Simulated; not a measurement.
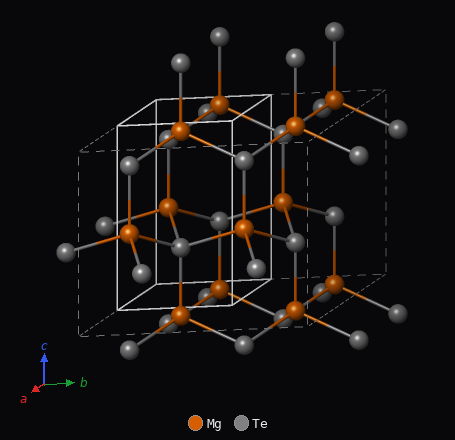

Structure drawing (ball-and-stick), viewed slightly off an axis. One conventional unit cell is drawn solid; the view covers 2×2×1 cells. A few atoms beyond the faces are included. Cell: a = 4.540 Å, b = 4.540 Å, c = 7.395 Å, α = 90.00°, β = 90.00°, γ = 120.00°.

- The material is MgTe.
- The lattice is primitive hexagonal and the space group P6_3mc (No. 186).
- This arrangement goes by the name wurtzite.
- One cell contains 2 Mg, 2 Te, 4 atoms in all.
- Mg is coordinated by four Te in a tetrahedral arrangement at about 2.7 to 2.8 Å. Te is coordinated by four Mg in a tetrahedral arrangement at about 2.7 to 2.8 Å.
- The bonds build a three-dimensional framework.

The structure was taken from a structure as deposited in the Crystallography Open Database. Earlier steps of the study may have refined or changed the cell and positions. It went into a calculation with the program.

Time and hardware: the run behind this (4 atoms in its input) took 81 s (wall time) on one thread of Arm Neoverse V2, with a peak memory of 0.74 GiB. The host was shared, so the time is rough. The program was a development build.
